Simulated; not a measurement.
C

```
C
1.0
     2.46658    0.00000    0.00000
    -1.23329    2.13612    0.00000
     0.00000    0.00000   28.99441
C
12
Cartesian
  1.2333 0.7120 17.3291
  1.2333 0.7120 2.8319
  1.2333 0.7120 11.6653
  1.2333 0.7120 26.1625
  0.0000 0.0000 7.2518
  0.0000 1.4241 26.1625
  0.0000 0.0000 21.7490
  1.2333 0.7120 7.2518
  0.0000 1.4241 11.6653
  0.0000 1.4241 21.7490
  0.0000 1.4241 2.8319
  0.0000 1.4241 17.3291
```

Space group P6₃/mmc; a structure from a database of computed crystals, not necessarily the ambient phase.

These are results of DFT PBE, scalar-relativistic, plane waves, PAW, not measurements.

Q: Predict the valence pseudo-density and electron localisation function between the atoms.

A: C–C (1.42 Å): the density is about 2 e/Å³ at the midpoint; the ELF peaks at about 0.95 between the atoms.

Q: Does the calculation make it a metal, or give it a gap?

A: It has no gap at the Fermi level in this calculation.

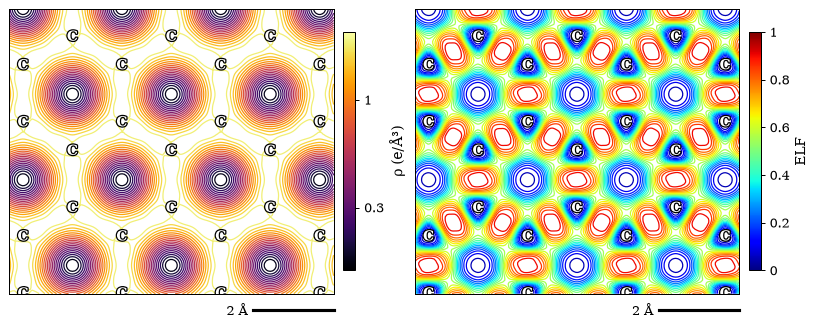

Computed valence pseudo-density and electron localisation function on the (001) plane of the conventional cell, in this order. 

Run time: a run of the PBE cell relaxation behind this (12 atoms in its input) needed 8.3 min (wall time) on 4 threads of Intel Xeon at 2.5 GHz (Skylake/Cascade Lake), with a peak memory of 0.7 GiB. The host was shared, and the program was a development build.
